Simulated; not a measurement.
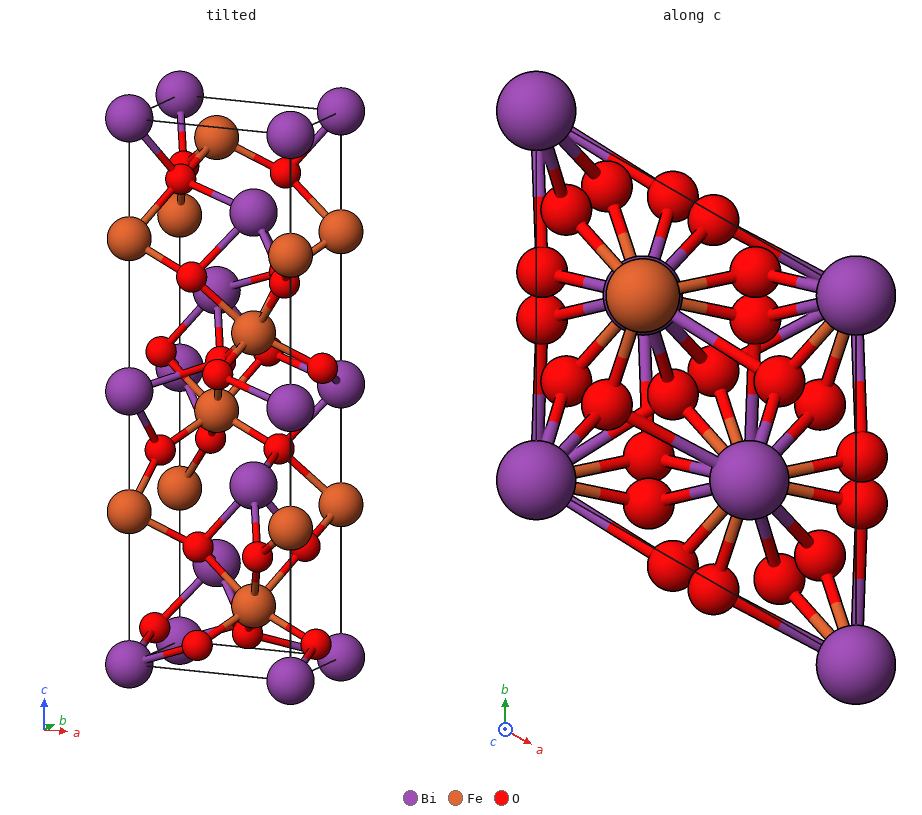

Ball-and-stick drawing of the structure, looking slightly off an axis and along the c axis. The conventional unit cell is outlined; an atom on or near a face, edge or corner is repeated at each equivalent position. Cell: a = 5.55 Å, b = 5.55 Å, c = 13.77 Å, α = 90.00°, β = 90.00°, γ = 120.00°.

Provenance: a measured structure from the Crystallography Open Database, scaled to 98.7 % of the listed volume; not relaxed. A calculation with the program used it as input.

State composition, symmetry and coordination.

The structure is one of FeBiO$_{3}$. Its lattice is rhombohedral (trigonal R), its space group R3c (No. 161). Counting shared atoms by their share gives 6 Fe, 6 Bi, 18 O, or 30 atoms. The neighbours of Bi are six O at about 2.3 to 2.5 Å. Fe bonds to six O in a distorted octahedral arrangement at about 1.9 to 2.1 Å. O is linked to two Bi and two Fe (about 2.3 to 2.5 Å to Bi, 1.9 to 2.1 Å to Fe). Some metal-metal contacts may not be counted. The bonds build a three-dimensional framework.

Setup: DFT, PAW plane waves, PBE; an energy cutoff of 420 eV, k-points about 0.35 Å⁻¹ apart, cold smearing of 0.083 eV, collinear spins.

Which atoms carry magnetic moments in this run, and how do they order?

The state reached is antiferromagnetic. Sizes: Fe 3.4 μB; net moment 0.0 μB in the run's cell of 10 atoms.

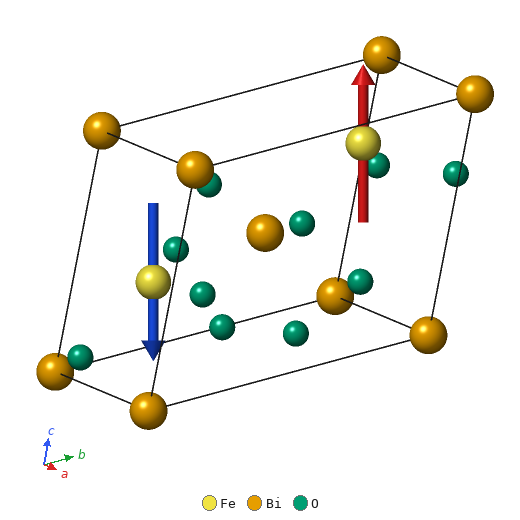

Site moments above 0.25 μB as arrows, small induced ones on non-metal atoms left out (red along the largest or up, blue against, purple across). The run's cell of 10 atoms is drawn in a reduced setting, so axes and origin can differ from the first picture.

Predict the gap.

A semiconductor at this level, with a gap of 0.92 eV on the k-mesh.

What are the atomic charges by Bader's partition?

Fe +1.65 e; Bi +1.88 e; O -1.18 e.

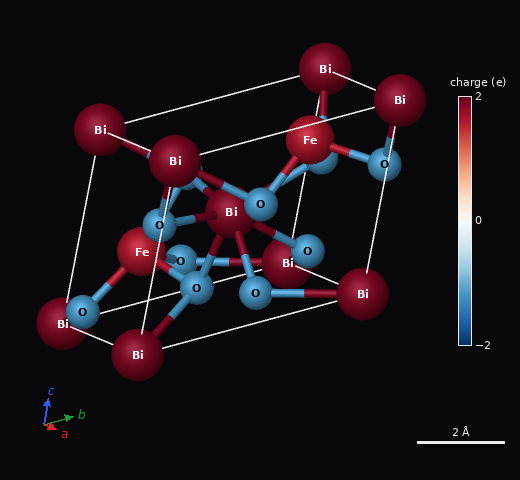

The atoms coloured by those charges. The run's cell of 10 atoms is drawn in a reduced setting, so axes and origin can differ from the first picture.

Has the structure come to rest?

No. The largest force is 0.61 eV/Å, on Bi. The pressure is 7.3 GPa, so the cell would expand.

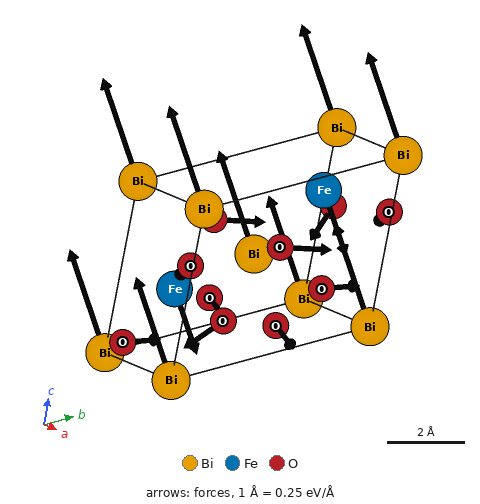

The forces as arrows. The run's cell of 10 atoms is drawn in a reduced setting, so axes and origin can differ from the first picture.

Time and hardware: the run behind this (10 atoms in its input) took 2.1 min of wall time on 2 threads (processor not recorded). The program was a development build.
